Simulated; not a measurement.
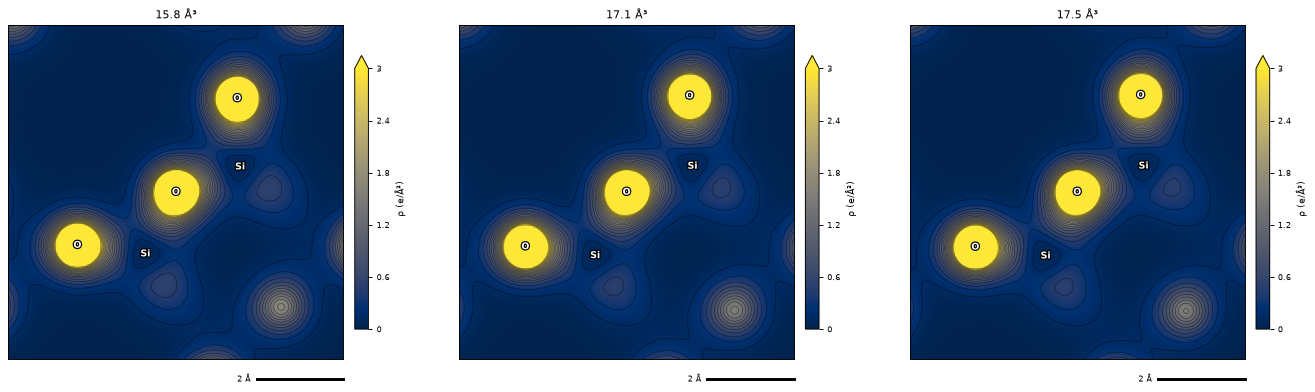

SiO₂. The valence electron density of cells scaled evenly to different volumes (given per atom above each panel), on the (100) plane of each (indices in the axes of the cell below), at one length scale and on one colour scale.

Computed with Kohn-Sham DFT of a periodic cell, PBE, built-in PAW.

The density is the valence pseudo-density of a PAW calculation; it isn't the true density close to the nuclei.

The largest cell:

```cif
data_structure
_symmetry_space_group_name_H-M 'P 1'
_symmetry_Int_Tables_number 1
_cell_length_a 7.0245
_cell_length_b 7.0245
_cell_length_c 7.0245
_cell_angle_alpha 85.080
_cell_angle_beta 109.956
_cell_angle_gamma 138.114
_cell_volume 209.56
loop_
_atom_site_label
_atom_site_type_symbol
_atom_site_fract_x
_atom_site_fract_y
_atom_site_fract_z
_atom_site_occupancy
Si1 Si 0.14340 0.89817 0.04157 1
Si2 Si 0.85660 0.10183 0.95843 1
Si3 Si 0.14340 0.60183 0.74523 1
Si4 Si 0.85660 0.39817 0.25477 1
O1 O 0.90569 0.90569 0.00000 1
O2 O 0.90569 0.40569 0.50000 1
O3 O 0.03390 0.70843 0.82547 1
O4 O 0.88296 0.20843 0.17453 1
O5 O 0.12464 0.73590 0.23008 1
O6 O 0.50582 0.89456 0.76992 1
O7 O 0.12464 0.39456 0.88874 1
O8 O 0.50582 0.23590 0.11126 1
```

| volume (Å³/atom) | Si–O contact in the plane (Å) | ρ at its midpoint (e/Å³) | pressure (GPa) | gap on the mesh (eV) | 
| --- | --- | --- | --- | --- |
| 15.78 | 1.581 | 1.329 | 13.3 | 6.00 | 
| 16.79 | 1.613 | ? | ? | ? | 
| 17.13 | 1.624 | 1.219 | 0.2 | 5.63 | 
| 17.46 | 1.635 | 1.195 | −2.4 | 5.52 | 

**What values belong in the row with question marks?**

Over the known rows ln ρ falls by 1.98 per Å of Si–O distance (a least-squares line), which gives 1.247 e/Å³ at 1.613 Å; the calculation gives 1.245 e/Å³. For the pressure, a straight line in volume between the neighbouring rows gives 3.5 GPa; the calculation gives 3.0, lower because pressure rises ever faster on compression. For the gap on the mesh, a straight line in volume between the neighbouring rows gives 5.72 eV; the calculation gives 5.73.

Time and hardware: 4 timed runs behind this (PBE single point; inputs of 12 atoms) needed 22 to 26 s of wall time each, on 4 threads of Arm Neoverse N1. Launch command: `dft run input.yaml --threads 4 --pin off --max-ram 11264MiB --backend cpu --events-out ev --progress --plain --runs-dir out`. The hosts were shared, so the times are rough. The program was a development build.
